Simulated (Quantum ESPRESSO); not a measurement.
# Energy of ZnS along an even scaling of the cell

System: ZnS (P6₃mc, 4 atoms in the cell).
Method: Kohn-Sham DFT of a periodic cell, PBEsol, GBRV 1.5 PBEsol, no spin polarisation (Quantum ESPRESSO 7.5).

The 7 runs differ only in the geometry, by an even scaling of the cell at fixed fractional positions. The structure derives from an entry of the Crystallography Open Database.

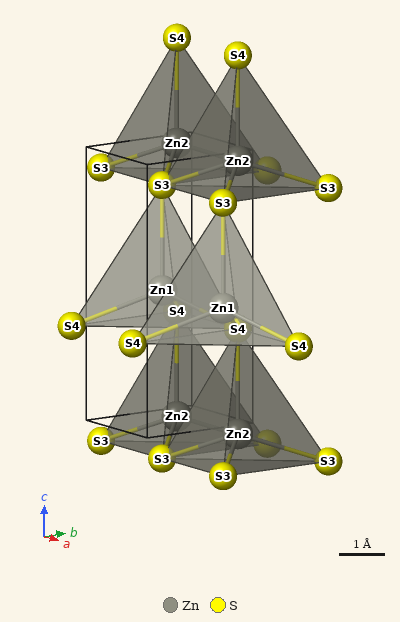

Figure 1. The structure of run 4 (polyhedral view of the cell of the calculation, repeated 2 × 1 × 1, seen slightly off an axis; polyhedra are completed across the faces of the cell; atoms are numbered from 1 in the order of the input). An atom can appear more than once, as a periodic image.

**Input of run 4**
```
&CONTROL
  calculation = 'scf'
  prefix = 'pwscf'
  outdir = './tmp'
  pseudo_dir = './pseudo'
  tstress = .true.
  disk_io = 'nowf'
/
&SYSTEM
  ibrav = 0
  nat = 4
  ntyp = 2
  ecutwfc = 56
  ecutrho = 448
  nbnd = 36
  occupations = 'smearing'
  smearing = 'fd'
  degauss = 0.00367493
/
&ELECTRONS
  conv_thr = 8d-10
  electron_maxstep = 120
  mixing_beta = 0.5
/
ATOMIC_SPECIES
Zn    65.3800 zn_pbesol_v1.uspp.F.UPF
S     32.0600 s_pbesol_v1.4.uspp.F.UPF
CELL_PARAMETERS angstrom
   3.8110000000    0.0000000000    0.0000000000
  -1.9055000000    3.3004228138    0.0000000000
   0.0000000000    0.0000000000    6.2340000000
ATOMIC_POSITIONS crystal
Zn     0.6666666667    0.3333333333    0.5000000000
Zn     0.3333333333    0.6666666667    0.0000000000
S      0.6666666667    0.3333333333    0.8850000000
S      0.3333333333    0.6666666667    0.3850000000
K_POINTS automatic
8 8 5 0 0 0
```

Command:
```bash
OMP_NUM_THREADS=1 mpirun -n 2 pw.x -nk 2 -in pw.in > pw.out
```

Run 5 differs from it as follows:
```diff
-   3.8110000000    0.0000000000    0.0000000000
-  -1.9055000000    3.3004228138    0.0000000000
-   0.0000000000    0.0000000000    6.2340000000
+   3.8362391461    0.0000000000    0.0000000000
+  -1.9181195731    3.3222805555    0.0000000000
+   0.0000000000    0.0000000000    6.2752859714
```

**Results, with one run withheld**

```tsv
run	volume per atom (Å³)	free energy per atom, from the lowest run given (meV)	pressure (GPa)	gap on the mesh (eV)
1	18.427	10.37	3.95	2.39
2	18.819	2.96	2.03	2.30
3	19.211	0.00	0.30	2.20
4	19.603	1.03	−1.24	2.11
5	19.995	?	?	?
6	20.387	13.42	−3.86	1.93
7	20.779	24.08	−4.96	1.84
```

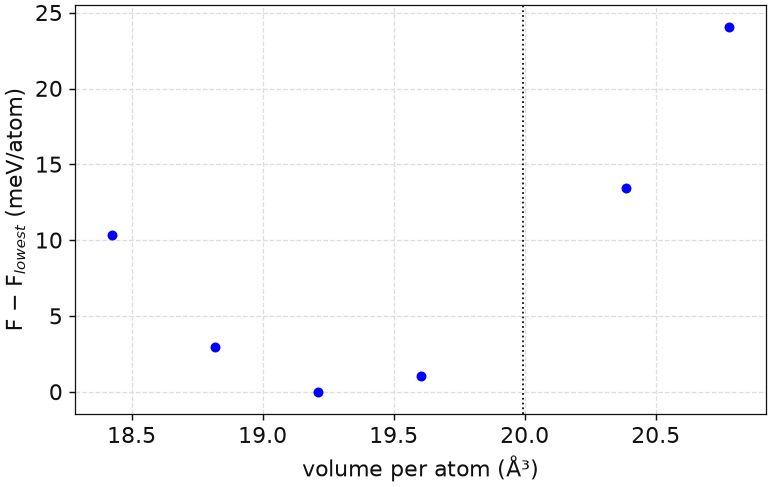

Figure 2. Free energy per atom of the runs given; the dotted line marks run 5.

Fit the runs given and predict run 5.

A cubic polynomial in V^(−2/3) (the Birch–Murnaghan form), fitted to the 6 runs given, misses them by under 0.01 meV per atom. With x = V^(−2/3) − 0.13799 Å⁻², it reads F = 0.44073 − 1086.7 x + 5.4565e+05 x² + 8.5718e+05 x³ (meV per atom). At run 5 it gives 5.63 meV per atom, and the run itself gives 5.63. The slope of the fit gives a pressure −dF/dV of −2.56 GPa there, and the run prints −2.62 GPa. The two needn't agree exactly: the fit is approximate, and the printed stress carries an error of its own. The fit has its minimum at 19.300 Å³ per atom, where V d²F/dV² gives 78.1 GPa. Cell shape and fractional positions are held, so this is the stiffness under even scaling; the relaxed bulk modulus wasn't computed. The gap on the mesh goes, without turning, from 2.39 eV in run 1 to 1.84 eV in run 7; run 5 has 2.02 eV. These are gaps of this functional on this mesh, which can miss the band edges; they aren't the measured gap.

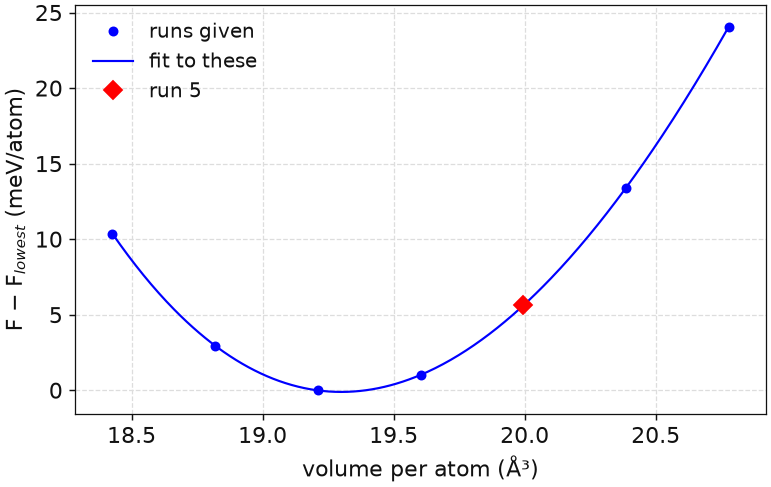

Figure 3. The fit and the withheld run.

**Some lines of the output (run 5)**
```
[...]
     total energy              =    -970.68637757 Ry
     total energy              =    -970.73233441 Ry
     total energy              =    -970.74230592 Ry
     total energy              =    -970.74247823 Ry
     total energy              =    -970.74251199 Ry
     total energy              =    -970.74251711 Ry
     total energy              =    -970.74251719 Ry
     total energy              =    -970.74251721 Ry
     total energy              =    -970.74251722 Ry
     the Fermi energy is     7.4942 ev
!    total energy              =    -970.74251722 Ry
     The total energy is F=E-TS. E is the sum of the following terms:
     Computing stress (Cartesian axis) and pressure
          total   stress  (Ry/bohr**3)                   (kbar)     P=      -26.24
```

Cost: 7 timed runs behind this (PBEsol single point; inputs of 4 atoms) needed 40 to 45 s of wall time each (median 42 s), on 2 MPI ranks of Arm Neoverse V2. The hosts were shared with other jobs.
